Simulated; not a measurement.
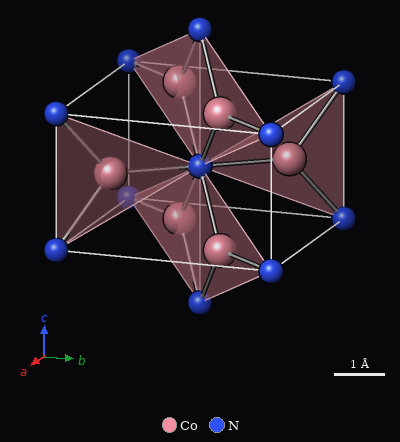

Figure 1. The structure as given in the input (polyhedral view of the cell of the calculation, seen slightly off an axis; polyhedra are completed across the faces of the cell). An atom can appear more than once, as a periodic image.

# Run report: Co$_{2}$N, geometry relaxation (part 1 of 2)

- system: Co$_{2}$N (Pnnm, 6 atoms in the cell)
- method: DFT BLYP + D3(BJ), scalar-relativistic, plane waves, PAW, spin-polarised

The structure derives from an entry of the Crystallography Open Database. It belongs to a series of runs on one base structure; here: volume × 1.04.

## Input file
```yaml
crystal:
  lattice:
    - [4.2650677818, 0.0, 0.0]
    - [0.0, 4.6287501895, 0.0]
    - [0.0, 0.0, 2.8651829958]
  atoms:
    - { symbol: Co, position: [0.7343554976, 0.6732365767, 0.0], spin: 0.05 }
    - { symbol: Co, position: [0.2343554976, 0.8267634233, 0.5], spin: 0.05 }
    - { symbol: Co, position: [0.2656445024, 0.3267634233, 0.0], spin: 0.05 }
    - { symbol: Co, position: [0.7656445024, 0.1732365767, 0.5], spin: 0.05 }
    - { symbol: "N", position: [0.0, 0.0, 0.0] }
    - { symbol: "N", position: [0.5, 0.5, 0.5] }
basis:
  ecutwfc: 420
  ecutrho_ratio: 4
kpoints:
  mp_grid: { grid: [6, 6, 8] }
hamiltonian:
  xc: blyp
  dispersion: d3bj
scf:
  occupations: { method: gaussian, width: 0.05 }
output:
  forces: true
  stress: true
  eigenvalues: true
  populations: true
magnetization:
  spin_polarized: true
relax:
  f_tol: 0.01
  max_steps: 40
  cell: { stress_tol: 0.1, fix: [volume] }
```

Launched with:
```bash
dft run input.yaml --threads 4 --pin off --max-ram 8192MiB --backend cpu --events-out ev --progress --plain --runs-dir out
```

## The program's output
```
Engine: dft, x86_64-unknown-linux-gnu
Pseudopotentials: kind: paw
Pseudopotential: Co, paw, valence charge 17, recommended cutoff 420 eV (normal), Co.paw
Pseudopotential: N, paw, valence charge 5, recommended cutoff 420 eV (normal), N.paw
Functional definition: BLYP
  parameter beta = 0.0042
  parameter a = 0.04918
  parameter b = 0.132
  parameter c = 0.2533
  parameter d = 0.349
  exchange = b88_x(beta = beta)
  correlation = lyp_c(a = a, b = b, c = c, d = d)
Crystal: 6 atoms, lattice volume = 56.564 Å³
Basis set: ecut = 420 eV, 1105 PW (Γ), exchange–correlation on 60×64×40 points (8 copies of the dense FFT grid, shifted against one another)
Bands: 47, of which v1, the nominal top of the filled ones, is band 39 counted from 1 (38 counted from 0)
Symmetry: 8 space group operations
Space group: Pnnm (ITA 58), of the structure as read, at distance tolerance 3.8e-5 Å
Magnetic group: BNS 58.393 (UNI 491), of the structure as read, at distance tolerance 3.8e-5 Å
k-points: 80 of 288
Non-local potential: Co, projectors of the file, l = 0: 3, l = 1: 2, l = 2: 3, l = 3: 1
Non-local potential: N, projectors of the file, l = 0: 2, l = 1: 2, l = 2: 1
PAW form: soft (Blöchl's): semilocal exchange-correlation on the pseudo side does not see the compensation charge
PAW frozen core: Co, regenerated for the run's functional, and the local potential with it (the file was generated under x = pbe(κ = 0.804, μ = 0.2195149727645171), c = pbe(β = 0.06672455060314922))
PAW frozen core: N, regenerated for the run's functional, and the local potential with it (the file was generated under x = pbe(κ = 0.804, μ = 0.2195149727645171), c = pbe(β = 0.06672455060314922))
PAW one-centre angular grid: Co, 590 points (default); XC on 64 Gauss nodes
PAW one-centre angular grid: N, 110 points (default); XC on 64 Gauss nodes
Initial density: superposition of atomic densities (chi_scale 0.1, normalization cell, long waves kept (reshape's long-wave potential 0.00 eV rms))
Starting moments: Σ|m| = 0.2 μB on 4 of 6 sites
Initial wavefunctions: pseudopotential atomic-orbital guess
Functional: x = b88, c = lyp
iter 1 solved again at ethr=1.33e-3 eV; its pass at ethr=3.10e-3 eV (dr2=1.04e0 eV) is discarded
SCF iter   1: F=—  HF=-21302.863490 eV  |F-HF|=—  |Δ(HF+E_count)|=         —  Δρ=3.35e-2 (↑3.35e-2 ↓3.26e-2)  dr2=1.03e0  dr2_m=1.11e-3  M=0.203 μB ∫|m|=0.213 μB  β_m=0.30  ethr=1.33e-3  ⟨swp⟩=1.0  Hψ=31555  notcnv=0
Mixer restart at iter 1: flushing history
preconditioner: auto → Kerker (q_TF=auto, 2.878 Å⁻¹)  [metal: Δε(μ)=0.009 eV  Ē_g=6.691 eV  σ=0.050 eV  W_gap=0.10  n_scr=20 (ndim 8)  ℏωp=33.5 eV  f_vac=0.000  D(μ)=7.87/eV (n_scr^D=120)]
spin=Collinear: Kerker preconditioning applied to the charge; magnetization (m = ρ↑ − ρ↓) channel mixes plain (no charge-response kernel on spin).
SCF iter   2: F=—  HF=-21305.777790 eV  |F-HF|=—  |Δ(HF+E_count)|=    2.91e0  Δρ=2.59e-2 (↑2.59e-2 ↓2.46e-2)  dr2=6.37e-1  dr2_m=7.52e-4  M=0.206 μB ∫|m|=0.218 μB  β_m=0.56  ethr=1.33e-3  ⟨swp⟩=2.0  Hψ=8700  notcnv=0
SCF iter   3: F=—  HF=-21309.927108 eV  |F-HF|=—  |Δ(HF+E_count)|=    4.15e0  Δρ=1.72e-2 (↑1.72e-2 ↓1.66e-2)  dr2=4.87e-1  dr2_m=2.21e-4  M=0.212 μB ∫|m|=0.223 μB  β_m=0.78  ethr=8.17e-4  ⟨swp⟩=2.1  Hψ=11350  notcnv=0  defer=2
SCF iter   4: F=—  HF=-21311.379157 eV  |F-HF|=—  |Δ(HF+E_count)|=    1.45e0  Δρ=1.26e-2 (↑1.22e-2 ↓1.26e-2)  dr2=2.85e-1  dr2_m=4.22e-5  M=0.201 μB ∫|m|=0.216 μB  β_m=0.71  ethr=6.25e-4  ⟨swp⟩=2.5  Hψ=12889  notcnv=0  defer=320
SCF iter   5: F=—  HF=-21311.339407 eV  |F-HF|=—  |Δ(HF+E_count)|=         —  Δρ=8.74e-3 (↑8.74e-3 ↓7.13e-3)  dr2=6.82e-2  dr2_m=4.59e-4  M=0.179 μB ∫|m|=0.194 μB  β_m=0.71  ethr=3.66e-4  ⟨swp⟩=3.7  Hψ=14747  notcnv=0  defer=320
Mixer restart at iter 5: flushing history
SCF iter   6: F=—  HF=-21311.383950 eV  |F-HF|=—  |Δ(HF+E_count)|=   4.45e-2  Δρ=3.51e-3 (↑1.99e-3 ↓3.51e-3)  dr2=7.53e-3  dr2_m=3.82e-4  M=0.163 μB ∫|m|=0.177 μB  β_m=0.63  ethr=8.75e-5  ⟨swp⟩=2.9  Hψ=15673  notcnv=0  defer=320
SCF iter   7: F=—  HF=-21311.375593 eV  |F-HF|=—  |Δ(HF+E_count)|=   8.36e-3  Δρ=3.39e-3 (↑3.39e-3 ↓2.44e-3)  dr2=1.11e-2  dr2_m=1.36e-4  M=0.163 μB ∫|m|=0.176 μB  β_m=0.68  ethr=9.65e-6  ⟨swp⟩=2.0  Hψ=14659  notcnv=0  defer=320
SCF iter   8: F=—  HF=-21311.376230 eV  |F-HF|=—  |Δ(HF+E_count)|=   6.37e-4  Δρ=1.06e-3 (↑1.06e-3 ↓3.08e-4)  dr2=3.51e-4  dr2_m=1.82e-4  M=0.147 μB ∫|m|=0.159 μB  β_m=0.76  ethr=9.65e-6  ⟨swp⟩=2.0  Hψ=10897  notcnv=0  defer=320
SCF iter   9: F=—  HF=-21311.376387 eV  |F-HF|=—  |Δ(HF+E_count)|=   1.58e-4  Δρ=6.94e-4 (↑6.43e-4 ↓6.94e-4)  dr2=1.16e-5  dr2_m=2.29e-4  M=0.130 μB ∫|m|=0.142 μB  β_m=0.88  ethr=4.50e-7  ⟨swp⟩=2.2  Hψ=13686  notcnv=0  defer=320
SCF iter  10: F=-21311.376412 eV  HF=-21311.376415 eV  |F-HF|=3.35e-6  |Δ(HF+E_count)|=   2.82e-5  Δρ=4.36e-4 (↑4.36e-4 ↓3.71e-4)  dr2=1.65e-6  dr2_m=8.27e-5  M=0.094 μB ∫|m|=0.102 μB  β_m=0.94  ethr=1.48e-8  ⟨swp⟩=2.4  Hψ=13496  notcnv=0  defer=320
SCF iter  11: F=-21311.376413 eV  HF=-21311.376429 eV  |F-HF|=1.55e-5  |Δ(HF+E_count)|=   1.33e-5  Δρ=4.46e-4 (↑2.54e-4 ↓4.46e-4)  dr2=1.33e-5  dr2_m=6.26e-5  M=0.074 μB ∫|m|=0.080 μB  β_m=0.62  ethr=2.12e-9  ⟨swp⟩=2.7  Hψ=14409  notcnv=0  defer=320
SCF iter  12: F=-21311.376430 eV  HF=-21311.376432 eV  |F-HF|=1.88e-6  |Δ(HF+E_count)|=   3.09e-6  Δρ=2.19e-4 (↑2.19e-4 ↓2.01e-4)  dr2=9.33e-7  dr2_m=2.26e-5  M=0.049 μB ∫|m|=0.054 μB  β_m=0.99  ethr=2.12e-9  ⟨swp⟩=2.6  Hψ=14696  notcnv=0  defer=320
SCF iter  13: F=-21311.376435 eV  HF=-21311.376437 eV  |F-HF|=1.51e-6  |Δ(HF+E_count)|=   5.04e-6  Δρ=4.36e-5 (↑4.36e-5 ↓3.67e-5)  dr2=2.70e-6  dr2_m=1.05e-8  M=0.001 μB ∫|m|=0.001 μB  β_m=0.99  ethr=1.20e-9  ⟨swp⟩=3.0  Hψ=17137  notcnv=0  defer=320
SCF iter  14: F=-21311.376436 eV  HF=-21311.376437 eV  |F-HF|=2.62e-7  |Δ(HF+E_count)|=   5.36e-8  Δρ=1.74e-5 (↑1.25e-5 ↓1.74e-5)  dr2=3.99e-7  dr2_m=4.47e-9  M=-0.001 μB ∫|m|=0.001 μB  β_m=1.00  ethr=1.20e-9  ⟨swp⟩=2.5  Hψ=12242  notcnv=0  defer=320
SCF iter  15: F=-21311.376437 eV  HF=-21311.376437 eV  |F-HF|=3.84e-9  |Δ(HF+E_count)|=   3.25e-8  Δρ=4.97e-6 (↑2.80e-6 ↓4.97e-6)  dr2=8.73e-9  dr2_m=5.78e-9  M=-0.001 μB ∫|m|=0.001 μB  β_m=1.00  ethr=5.12e-10  ⟨swp⟩=2.1  Hψ=10053  notcnv=0  defer=320
SCF iter  16: F=-21311.376437 eV  HF=-21311.376437 eV  |F-HF|=5.06e-10  |Δ(HF+E_count)|=   1.48e-9  Δρ=1.49e-6 (↑1.49e-6 ↓6.99e-7)  dr2=1.25e-9  dr2_m=2.01e-10  M=-0.000 μB ∫|m|=0.000 μB  β_m=0.99  ethr=1.12e-11  ⟨swp⟩=2.1  Hψ=12679  notcnv=0  defer=320
SCF iter  17: F=-21311.376437 eV  HF=-21311.376437 eV  |F-HF|=7.28e-11  |Δ(HF+E_count)|=  5.82e-11  Δρ=3.61e-7 (↑3.40e-7 ↓3.61e-7)  dr2=1.75e-10  dr2_m=3.75e-13  M=-0.000 μB ∫|m|=0.000 μB  ethr=1.61e-12  ⟨swp⟩=6.2  Hψ=24279  notcnv=0
at 1 of the mixer's solves, the last at iteration 9, it left a direction of its history that read negative out of its fit and stepped the other way along it
WARN: the starting moments were not kept: the SCF closed with an absolute magnetisation of 2.4e-5 μB, where they sum to 0.2 μB in size (4 sites). That is at most 0.1 of that sum. Measured as dr2_m measures the in/out step, that magnetisation stands 3.7e-10 eV from none, at or under the dr2_threshold of 1.0e-7 eV: it is no larger than a step whose dr2_m would equal this threshold. The system may hold no moment; this SCF shows only that its start led to no more than that. To try another start: raise the starting moments (crystal.atoms[].spin, magnetization.per_species, magnetization.initial_magnetization, or on a non-collinear deck that types none of these the spinor_matrix: blocks that start its atoms; where the total moment is fixed, keep their sum and leave initial_magnetization as it is; typed ones take the place of any that the run laid by itself, positive ones on a crystal's lanthanoids without a Hubbard term where scf.initial_density.shell_occupations: [] is typed) or, if the notice of its spin-set hold's release reads "site moments contracting" or "site moments show no strong build", lengthen the hold (scf.mixing.spin_hold: { on: { confirm: 4 } }). Each may lead to a state that holds a moment. A second SCF, from the converged charge density, with the starting moments and any scf.initial_density.shell_occupations laid on it anew, would have followed, and was not run: the deck does not ask for one (magnetization.retry_lost_moments is false, the default). To let it run, set magnetization.retry_lost_moments: true and run the deck again, where that key's refused combinations let it; where memory then withholds it, that run's warning says so.
SCF 1 converged in 17 iterations: F = -21311.376437 eV  dr2 = 1.75e-10
  greatest PAW one-centre occupation: 1.001 electrons in one spin orbital (limit 2), on the Co atom at site 3 (counted from 0), in its partial waves of l = 1
relax step   1: F+E_penalty+E_count = -21311.37643668 eV  Δ(F+E_penalty+E_count) = +0.000e0 eV  max|allowed force component| = 5.048e-2 eV/Å  Δτ_max = 0.0000 Å  P = -9.392 GPa  Ω = 56.564 Å³  fix = [volume]  reactions: volume -9.392 GPa  (17 SCF iters, dr2 threshold 1.00e-7 eV, accepted)
Initial density: handed on by an earlier stage of this run
Starting moments: Σ|m| = 0.2 μB on 4 of 6 sites; this step starts from the density that it was given
Initial wavefunctions: those handed on with the density
iter 1 solved again at ethr=3.06e-7 eV; its pass at ethr=3.10e-3 eV (dr2=2.39e-4 eV) is discarded
SCF iter   1: F=—  HF=-21311.377093 eV  |F-HF|=—  |Δ(HF+E_count)|=         —  Δρ=7.52e-4 (↑7.52e-4 ↓6.96e-4)  dr2=2.25e-4  dr2_m=1.92e-6  M=-0.000 μB ∫|m|=0.000 μB  β_m=0.65  ethr=3.06e-7  ⟨swp⟩=2.1  Hψ=29734  notcnv=0
preconditioner: auto → none  [metal: Δε(μ)=0.011 eV  Ē_g=6.873 eV  σ=0.050 eV  W_gap=0.12  n_scr=8 (ndim 8)  ℏωp=33.5 eV  f_vac=0.000  D(μ)=6.96/eV (n_scr^D=100)]
SCF iter   2: F=—  HF=-21311.377064 eV  |F-HF|=—  |Δ(HF+E_count)|=   2.94e-5  Δρ=2.95e-4 (↑2.95e-4 ↓2.84e-4)  dr2=8.71e-5  dr2_m=2.39e-7  M=-0.000 μB ∫|m|=0.000 μB  β_m=0.47  ethr=2.88e-7  ⟨swp⟩=2.0  Hψ=11263  notcnv=0
SCF iter   3: F=—  HF=-21311.377068 eV  |F-HF|=—  |Δ(HF+E_count)|=   4.06e-6  Δρ=1.81e-4 (↑1.81e-4 ↓1.72e-4)  dr2=2.15e-5  dr2_m=1.11e-7  M=-0.000 μB ∫|m|=0.000 μB  β_m=0.44  ethr=1.12e-7  ⟨swp⟩=2.0  Hψ=11221  notcnv=0
SCF iter   4: F=—  HF=-21311.377065 eV  |F-HF|=—  |Δ(HF+E_count)|=   3.26e-6  Δρ=5.42e-5 (↑5.42e-5 ↓5.21e-5)  dr2=1.26e-6  dr2_m=1.55e-8  M=-0.000 μB ∫|m|=0.000 μB  β_m=0.45  ethr=2.76e-8  ⟨swp⟩=2.1  Hψ=10782  notcnv=0
SCF iter   5: F=—  HF=-21311.377066 eV  |F-HF|=—  |Δ(HF+E_count)|=   8.85e-7  Δρ=1.64e-5 (↑1.63e-5 ↓1.64e-5)  dr2=1.32e-7  dr2_m=1.69e-9  M=-0.000 μB ∫|m|=0.000 μB  β_m=0.52  ethr=1.61e-9  ⟨swp⟩=2.0  Hψ=10924  notcnv=0
SCF iter   6: F=—  HF=-21311.377066 eV  |F-HF|=—  |Δ(HF+E_count)|=   5.30e-7  Δρ=5.82e-6 (↑5.82e-6 ↓5.80e-6)  dr2=5.46e-8  dr2_m=4.05e-11  M=-0.000 μB ∫|m|=0.000 μB  β_m=0.71  ethr=1.70e-10  ⟨swp⟩=2.7  Hψ=14724  notcnv=0
SCF iter   7: F=—  HF=-21311.377067 eV  |F-HF|=—  |Δ(HF+E_count)|=   2.48e-7  Δρ=9.42e-6 (↑9.42e-6 ↓9.39e-6)  dr2=1.59e-7  dr2_m=8.00e-13  M=-0.000 μB ∫|m|=0.000 μB  β_m=0.85  ethr=6.99e-11  ⟨swp⟩=2.0  Hψ=11209  notcnv=0
SCF iter   8: F=-21311.377067 eV  HF=-21311.377067 eV  |F-HF|=8.61e-9  |Δ(HF+E_count)|=   2.23e-8  Δρ=2.33e-6 (↑2.33e-6 ↓2.29e-6)  dr2=9.68e-9  dr2_m=2.23e-13  M=-0.000 μB ∫|m|=0.000 μB  ethr=6.99e-11  ⟨swp⟩=2.0  Hψ=24031  notcnv=0
the starting moments were not kept: the SCF closed with an absolute magnetisation of 2.7e-5 μB, where they sum to 0.2 μB in size (4 sites). That is at most 0.1 of that sum. Measured as dr2_m measures the in/out step, that magnetisation stands 4.7e-10 eV from none, at or under the dr2_threshold of 1.6e-7 eV: it is no larger than a step whose dr2_m would equal this threshold.
SCF 2 converged in 8 iterations: F = -21311.377067 eV  dr2 = 9.68e-9
  greatest PAW one-centre occupation: 1.001 electrons in one spin orbital (limit 2), on the Co atom at site 2 (counted from 0), in its partial waves of l = 1
relax step   2: F+E_penalty+E_count = -21311.37706653 eV  Δ(F+E_penalty+E_count) = -6.298e-4 eV  max|allowed force component| = 4.202e-2 eV/Å  Δτ_max = 0.0035 Å  P = -9.302 GPa  Ω = 56.564 Å³  energy of the carried Pulay correction = +5.895e-15 eV  fix = [volume]  reactions: volume -9.302 GPa  (8 SCF iters, dr2 threshold 1.59e-7 eV, accepted)
Basis set: ecut = 420 eV, 1101 PW (Γ), exchange–correlation on 60×64×40 points (8 copies of the dense FFT grid, shifted against one another)
iter 1 solved again at ethr=6.73e-6 eV; its pass at ethr=3.10e-3 eV (dr2=5.25e-3 eV) is discarded
```

Timing: the run behind this (6 atoms in its input) took 17 s on 4 threads of Intel Xeon 6975P-C (Granite Rapids), with a peak memory of 0.69 GiB. The host was shared with other jobs. The program was a development build.
